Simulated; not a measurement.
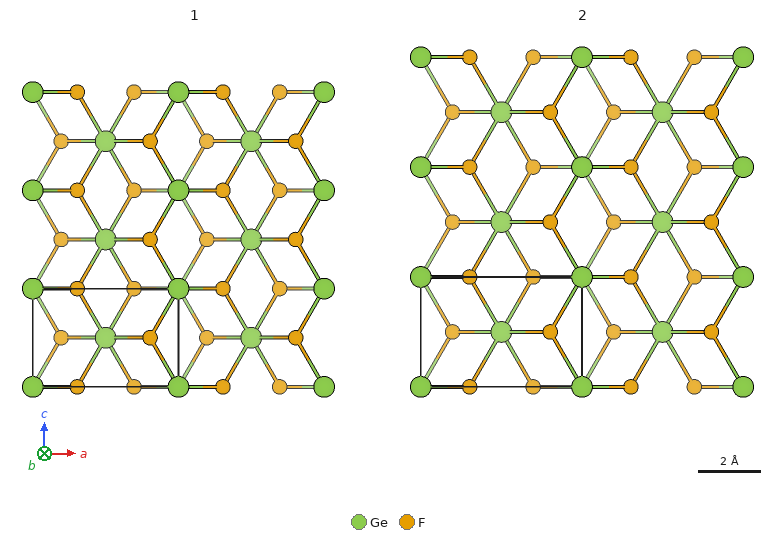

Two geometries of a crystal of GeF2 (a generated structure, set up in P4_2/mnm) (coarse preliminary run), drawn at one scale. One is the start of a relaxation, the other its converged end. Style: ball-and-stick. Shown: the cell of the calculation, repeated 2 × 1 × 3 with one cell outlined, along the b axis.

Level of theory: DFT PBE, scalar-relativistic, plane waves, PAW. Settings: plane-wave cutoff 420 eV; k-point mesh 4 × 4 × 6; occupations gaussian; smearing width 0.1 eV; no spin polarisation; cell and atoms relaxed; force threshold 0.05 eV/Å; at most 60 steps.

Which of the two is the end point?

Answer. Structure 2 is the relaxed one. Case: Mn → Ge on all its sites, cell and atoms relaxed. After 6 accepted moves (8 points after the start) the energy has fallen by 469 meV per atom. The largest force component goes from 0.49 to 0.0029 eV/Å. Pressure: 44.90 GPa at the start and 0.16 GPa at the end. The SCF was repeated twice at an unchanged geometry on a basis and grid sized afresh for the cell, which shifted the energy by 58.5 meV per atom at most. The largest moves relative to the cell, 0.016 Å, are those of F atoms. Ge stays in place. The drawn cell changes as follows: a = b 4.719 → 5.223 Å (+10.7 %), c 3.183 → 3.560 Å (+11.8 %); the volume changes by +37.0 %. Among the contacts that change: F–Ge 2.055 → 2.298 Å, F–Ge 2.037 → 2.239 Å. The space group stays P4_2/mnm (No. 136). The run took 36 s on 1 thread of Intel(R) Xeon(R) Platinum 8259CL CPU @ 2.50GHz (Skylake/Cascade Lake) (shared host), peak memory 0.44 GiB.
